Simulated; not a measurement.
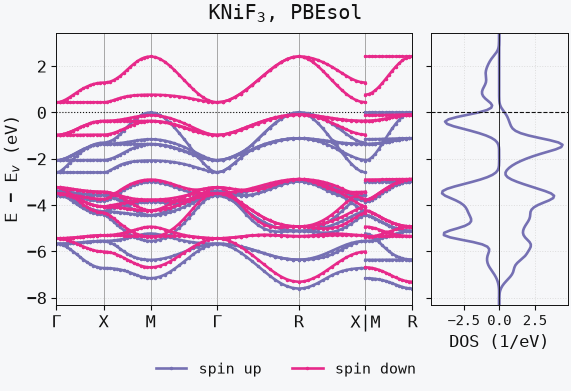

Band structure and density of states. Energies are counted from the top of the valence band. Spin-down states are drawn negative. The DOS curve is built from the levels of the k mesh with Gaussians 0.55 eV wide, which also blur the band edges; ripples of that width can come from the mesh.

What lattice type does the k path imply?

A simple cubic lattice: the path Γ–X–M–Γ–R–X|M–R runs through the special points of its Brillouin zone.

Calculation on cubic perovskite-type KNiF₃, space group Pm-3m (No. 221), 5 atoms in the cell; cubic a = 4.000 Å.

Level of theory: PBEsol, built-in PAW, collinear spin, ferromagnetic start, no spin-orbit coupling, 7×7×7 k mesh, 420 eV cutoff.

Read off the fundamental gap and say whether it is direct.

A semiconductor. The gap along this path is 0.44 eV and indirect, from the valence-band top at R to the conduction-band bottom at Γ; the smallest direct gap within one spin is 0.81 eV, at X. The top filled level has spin up and the bottom empty one spin down.

Is the cell magnetic? Give the net moment.

The two spin channels differ: the cell has a net moment of 2.0 μB, with spin up in the majority.

The run ends ferromagnetic, with 2.00 μB a cell. A cell with one magnetic atom can't hold antiferromagnetic order, which such compounds often take. The PAW data sets were made with another functional. LDA, GGA and most meta-GGA functionals understate gaps.

The PBEsol band structure behind this (5 atoms in its input) took 28 s of wall time on 2 threads of Arm Neoverse V1, with a peak memory of 0.51 GiB. The command was `dft run input.yaml --threads 2 --pin off --max-ram 5632MiB --backend cpu --events-out ev --progress --plain --runs-dir out`. The host was shared with other jobs. The program was a development build.
